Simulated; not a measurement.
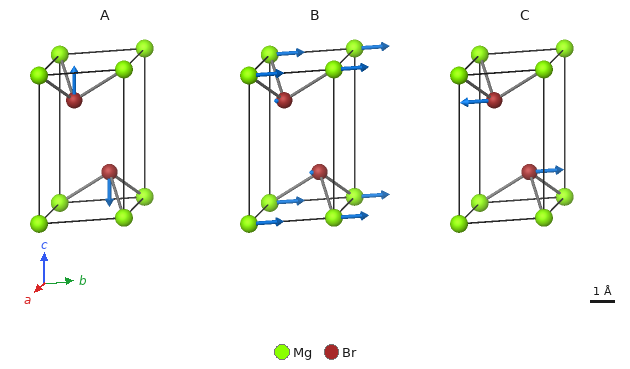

Three optical modes of solid MgBr2 at the zone centre, in no order (one member of each degenerate set). The blue arrows give the relative displacements of the atoms. The picture is a ball-and-stick view of the cell of the calculation, seen slightly off an axis.

The calculation used DFT PBEsol, scalar-relativistic, plane waves, PAW. Settings: plane-wave cutoff 420 eV; k-point mesh 9 × 9 × 4; occupations fixed; no spin polarisation.

Frequencies are those without the non-analytic (LO–TO) term.

Q: Rank the modes by frequency, softest first.

A: C (91 cm⁻¹), A (143 cm⁻¹), B (206 cm⁻¹). C, E_g: The Mg atoms stay at rest; all motion is along b; atoms of one kind move against one another, with no net shift of their sublattice. A, A₁g: The Mg atoms stay at rest; all motion is along c; atoms of one kind move against one another, with no net shift of their sublattice. B, E_u: The Mg sublattice moves against the Br sublattice, along b; the kinetic energy is shared as Mg 87 %, Br 13 %.

Run time: the PBEsol phonon run behind this needed 1.7 min of wall time on one thread (processor not recorded). The program was a development build.
